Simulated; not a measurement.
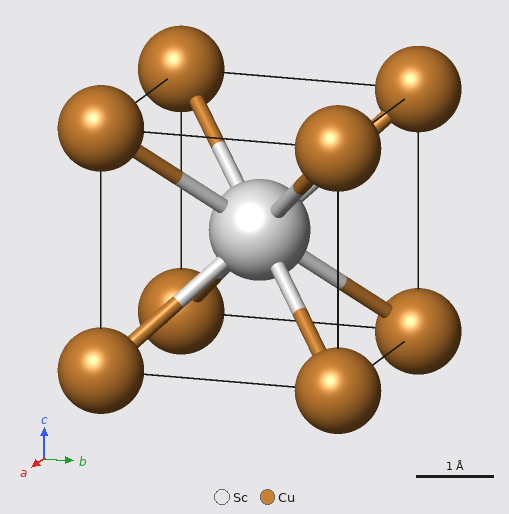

Structure drawing (ball-and-stick), viewed slightly off an axis. The lines enclose the conventional unit cell; boundary atoms appear with their images. Cell: a = 3.26 Å, b = 3.26 Å, c = 3.26 Å, α = 90.00°, β = 90.00°, γ = 90.00°.

The model was built from a structure as deposited in the Crystallography Open Database. Earlier steps of the study may have refined or changed the cell and positions. It was run through an electronic-structure code as a DFT input.

Q: Characterise what is shown.

A: The stoichiometry is ScCu. It is primitive cubic, space group Pm-3m (No. 221). It belongs to the family called caesium chloride (CsCl, B2) type. The cell has 2 atoms, namely 1 Sc, 1 Cu. Sc is coordinated by eight Cu in a cubic arrangement at about 2.8 Å. Around each Cu lie eight Sc in a cubic arrangement at about 2.8 Å. The bonds build a three-dimensional framework.

Electronic-structure method: DFT PBE, scalar-relativistic, plane waves, PAW. Parameters: plane waves up to 420 eV, a 14×14×14 sampling of the Brillouin zone, Gaussian smearing of 0.1 eV, no spin polarisation.

Q: Predict the gap.

A: A metal: bands cross the Fermi level.

Q: How are the electrons shared out in a Bader analysis?

A: Sc +1.38 e; Cu -1.38 e.

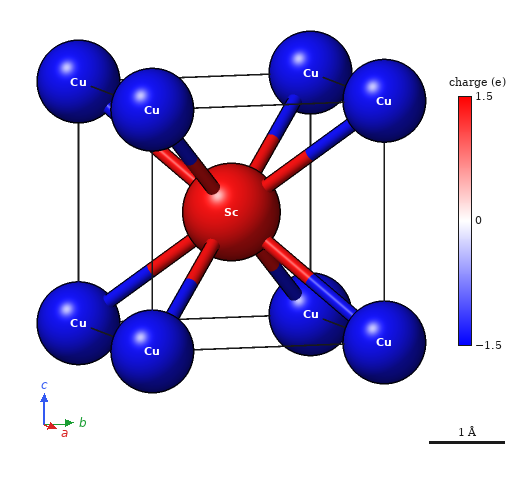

The atoms coloured by those charges. The run's cell of 2 atoms is drawn.

Q: Can this geometry be taken as optimised?

A: Yes. All forces vanish to within 0.01 eV/Å. The pressure is 0.0 GPa, close to zero.

The PBE single point behind this (2 atoms in its input) needed 22 s on one thread of Arm Neoverse V1. Command: `dft run input.yaml --threads 1 --pin off --max-ram 2560MiB --backend cpu --events-out ev --progress --plain --runs-dir out`. The host was shared, so the time is rough. The program was a development build.
